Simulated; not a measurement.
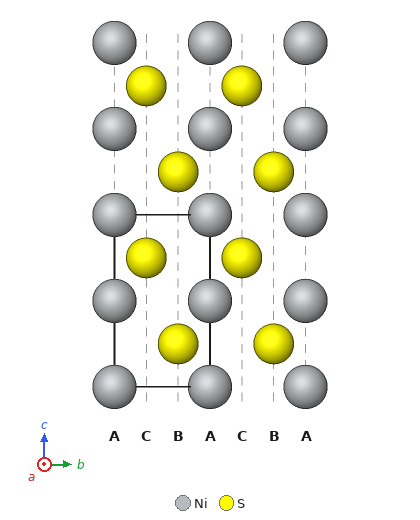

Projection along an edge of the hexagonal mesh, stacking direction c upwards. The dashed lines mark the three columns A (0, 0), B (1/3, 2/3) and C (2/3, 1/3). The sequence starts with the first layer at or above the cell's origin.

System NiS (space group P6_3/mmc, No. 194); source of the atomic positions: the input geometry of an electronic-structure calculation (not necessarily at equilibrium).

Read off the stacking sequence over one period.

Answer. Ni(A) – S(B) – Ni(A) – S(C) (four layers in 5.34 Å).

How are the S layers alone stacked?

Answer. S layers alone: BC, the hexagonal close-packed type.

Which positions between or in the S layers do the other atoms fill?

Answer. Ni: two octahedral sites in each hexagonal cell.

Heights of the layers:

```csv
layer,atoms (column),height (Å),to next (Å)
1,Ni(A),0.00,1.33
2,S(B),1.33,1.33
3,Ni(A),2.67,1.33
4,S(C),4.00,1.33
```

Run time: the calculation behind this (4 atoms in its input) took 9.9 s (wall time) on 2 threads (processor not recorded). The program was a development build.
